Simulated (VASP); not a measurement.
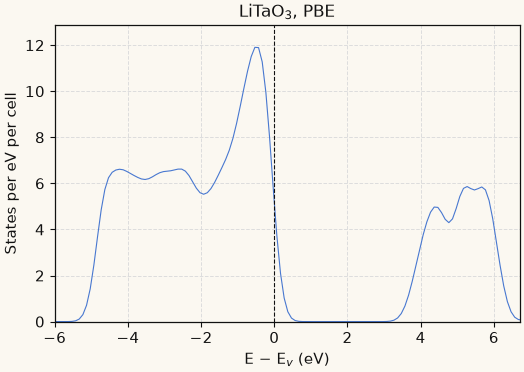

Density of states. Energies are counted from the top of the valence band. The DOS curve is built from the levels of the k mesh with Gaussians 0.55 eV wide, which also blur the band edges; ripples of that width can come from the mesh.

The material is LiTaO3, space group R3c, 10 atoms in the primitive cell; a = 5.190 Å, c = 13.917 Å (hexagonal axes).

VASP; PBE, VASP PAW PBE potentials, release 64 (Li_sv, Ta_pv, O), no spin polarisation, no spin-orbit coupling, 6×6×6 k mesh, 520 eV cutoff, Gaussian smearing of 0.03 eV.

Is there a gap at the Fermi level, and how wide?

Answer. There is a gap; over the k points computed it is 3.71 eV.

Where is the tallest peak of the filled states in the window?

Answer. Within the window shown, the tallest peak of the filled states lies 0.5 eV under the valence-band top, at about 12 states per eV and cell.

Spin-orbit coupling is left out, which matters for Ta. LDA, GGA and most meta-GGA functionals understate gaps. The cell was derived from a database entry in an earlier step, so it needn't be the measured one.

Time and hardware: the PBE band structure behind this (10 atoms in its input) took 3 min on 4 MPI ranks of Intel Xeon Platinum 8375C (Ice Lake). Command: `mpirun -np 4 vasp_std > vasp.out`. The host was shared with other jobs, which can slow a run.
